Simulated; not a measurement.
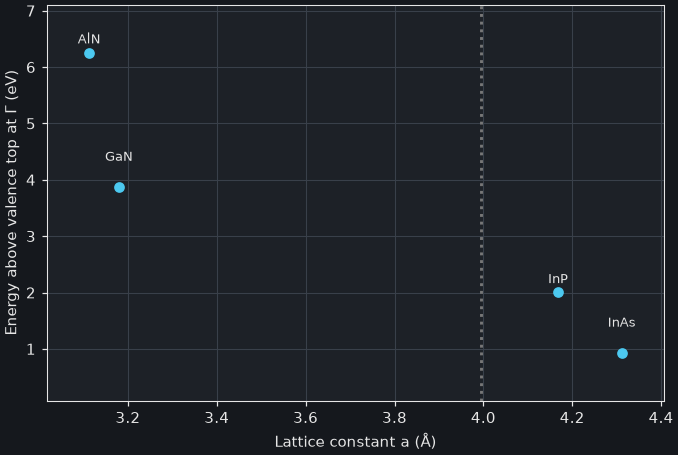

Lowest conduction level at Γ, counted from the valence-band top at Γ, for five wurtzite crystals against the lattice constant, each in its database cell. All by the program with PBEsol0, without spin-orbit coupling, no moments; potentials: built-in PAW.

| compound | a (Å) | k mesh | Γ (eV) |
| --- | --- | --- | --- |
| AlN | 3.113 | 5×5×3 | 6.26 |
| GaN | 3.180 | 6×6×3 | 3.88 |
| InP | 4.168 | 4×4×2 | 2.00 |
| InAs | 4.311 | 4×4×2 | 0.93 |

Q: GaAs (a = 3.994 Å, dotted line) is left out. Estimate its value at Γ.

A: A straight line through the other values at Γ gives 2.25 eV. The run gives 1.95 eV at Γ, so the line misses by 0.30 eV: a straight line in the lattice constant doesn't capture this level.

Q: Does the value at Γ follow the lattice constant?

A: Loosely: it tends to fall by about 3.4 eV per Å (correlation −0.92). More than one element changes from compound to compound, so size isn't the only cause. The lowest value is 0.93 eV (InAs) and the highest 6.26 eV (AlN).

The PAW data sets were made with another functional. Spin-orbit coupling is left out, which matters for In and As. AlN, GaAs, InP and InAs: the k mesh is coarse, so the values aren't converged, least of all with exact exchange. GaN: the k mesh is thin for exact exchange. The usual form of GaAs is zincblende. The usual form of InP is zincblende. The usual form of InAs is zincblende. The cells aren't all at rest for this functional, so they lie at different pressures.

Cost: 5 timed runs behind this (PBEsol0 band structure; inputs of 4 atoms) took 3.3 to 9.9 min of wall time each (median 7.1 min), on 2 threads of Arm Neoverse V2 or Intel Xeon at 2.5 GHz (Skylake/Cascade Lake). Launch command: `dft run input.yaml --threads 2 --pin off --max-ram 5632MiB --backend cpu --events-out ev --progress --plain --runs-dir out`. The hosts were shared, so the times are rough. The program was a development build.
